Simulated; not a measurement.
# A point defect in SnO: what the electrons do

Supercell: a = 10.79 Å, b = 10.79 Å, c = 13.18 Å, α = 108.46°, β = 108.46°, γ = 103.05°.

Computed with an electronic-structure code, DFT PBE, scalar-relativistic, plane waves, PAW.

Core electrons are frozen (PAW), so the maps are meaningful between the atoms, not at the nuclei.

Part 1: The defect

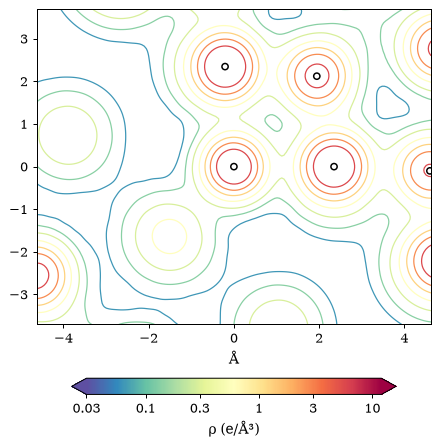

A point defect in SnO, in a 64-site supercell (relaxed): valence pseudo-density, on a plane through the defect site (centre) and two of its neighbours; periodic copies of the defect may show near the edges. Circles mark nuclei.

Host space group Pmn2_1; k mesh 1×1×1 (Γ alone, too coarse to place levels well against the band edges), Gaussian smearing of 0.05 eV; spin-polarised. The whole host distorts in the relaxation (its database cell isn't a minimum at this level), so more than the defect changes. The host cell comes from a database of computed structures, not from a measurement. The defect started at one place with small seeded moments; other sites and spin states weren't tried.

Q: Which defect is it: interstitial F, a tin vacancy or an oxygen vacancy?

A: Interstitial F: the cell holds an extra atom off the host sites. Counted by group (filled d shells left out), the cell holds 7 valence electrons more than the perfect one, and no moment. The electron count is odd, yet no moment remains: both spins share partly filled bands (by smearing, or filled at some k-points only), which isn't shown to be the ground state.

Part 2: States near the Fermi level

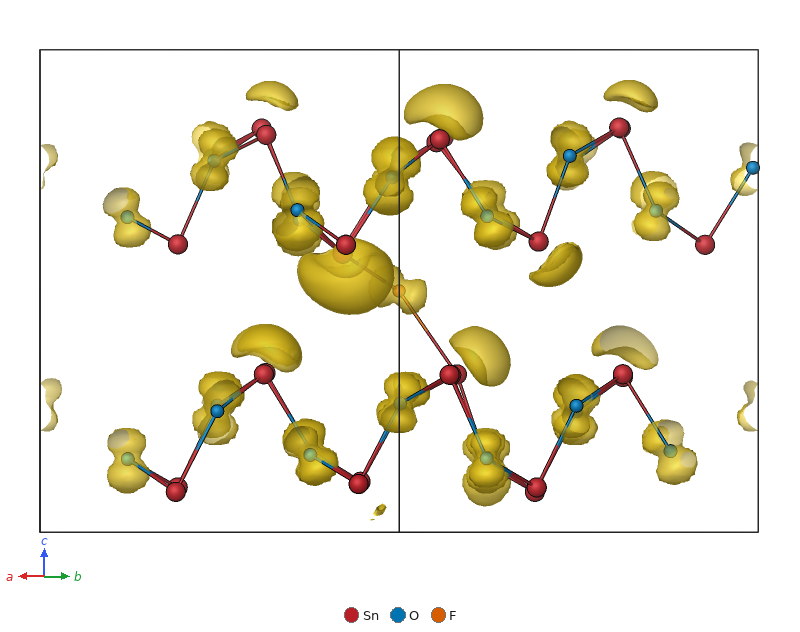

Interstitial F in SnO (64-site supercell, relaxed). Density of the Kohn–Sham states between −0.03 and +0.03 eV from the Fermi level, scaled to one electron: yellow surface at 0.004 1/Å³, in the supercell (defect at the centre) seen along [110].

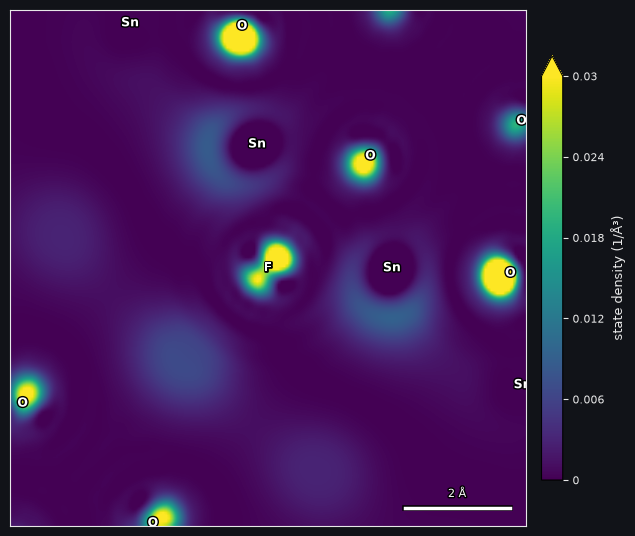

Also shown: a map on a plane through the defect site (centre) and two of its neighbours; periodic copies of the defect may show near the edges.

Q: Is this a localised defect state, and where does it sit?

A: The summed density of these states is spread over much of the cell: about 10 % lies on the four atoms within 2.4 Å of the site, out of 65.
- Shares are sums over atomic cells sized by the Bader volumes.
- Projected on a minimal set of atomic orbitals, a measure other than the cells, its character is O 2p (45 %), Sn 5s (35 %) and Sn 5p (20 %).
- The window holds 2 spin-orbitals, partly filled.
- The perfect supercell's gap on this k mesh is 1.9 eV (semilocal functionals narrow gaps, and a coarse mesh can miss the band edges).
- The defect cell has no gap at its Fermi level, and these states belong to a host band.

Part 3: Changing the charge

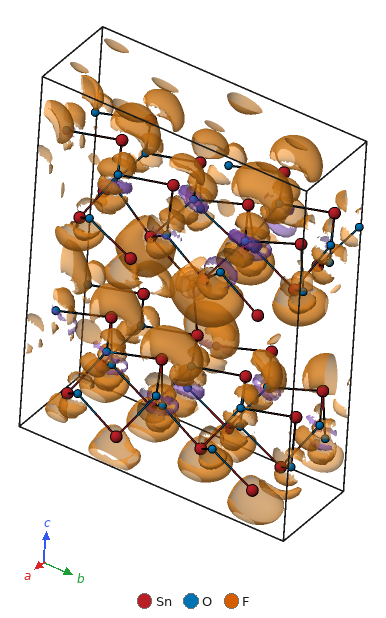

Interstitial F in SnO (64-site supercell, charge −1 at the neutral defect's positions). Change of density from the neutral defect, for each electron added, positive where density is gained: orange surfaces at +0.002 and purple ones at −0.002 1/Å³, in the supercell (defect at the centre) seen slightly off an axis (the regions close to the nuclei are left out). Cores are masked to 0.9 Å (Sn), 0.6 Å (O) and 0.6 Å (F).

Host space group Pmn2_1; k mesh 1×1×1 (Γ alone, too coarse to place levels well against the band edges), Gaussian smearing of 0.05 eV; spin-polarised; the charge is compensated by a uniform background, with no correction for the cell's size. The whole host distorts in the relaxation (its database cell isn't a minimum at this level), so more than the defect changes. The F atom has relaxed 1.2 Å away from where it was put; distances are from its end position. The host cell comes from a database of computed structures, not from a measurement. The defect started at one place with small seeded moments; other sites and spin states weren't tried.

Q: Where does the charge come from or go?

A: The map is the change of the whole density, so it holds the host's screening as well as the carrier: about 10 % of it stands above the even share that like atoms far from the site hold, and about 10 % lies on the four atoms within 2.4 Å of the site, out of 65.
- Shares are sums over atomic cells sized by the Bader volumes.
- Neither charge state keeps a moment in this calculation; in the one with an odd electron count both spins share partly filled bands, which isn't shown to be the ground state.
- The neutral cell has no gap at its Fermi level: its highest electrons sit in a partly filled band, so moments needn't be whole; PBE's narrow gaps, its spreading of carriers and the small cell can add to this.

Timing: 5 timed runs behind this (inputs of 64 to 65 atoms) needed 4.6 s to 2.8 min of wall time each (median 1.8 min), on 8 threads of AMD EPYC 7R43 (Zen 3). Launch command: `dft run input.yaml --threads 8 --pin off --max-ram 16384MiB --backend cpu --events-out ev --progress --plain --runs-dir out`. The machines were shared, and the program was a development build.
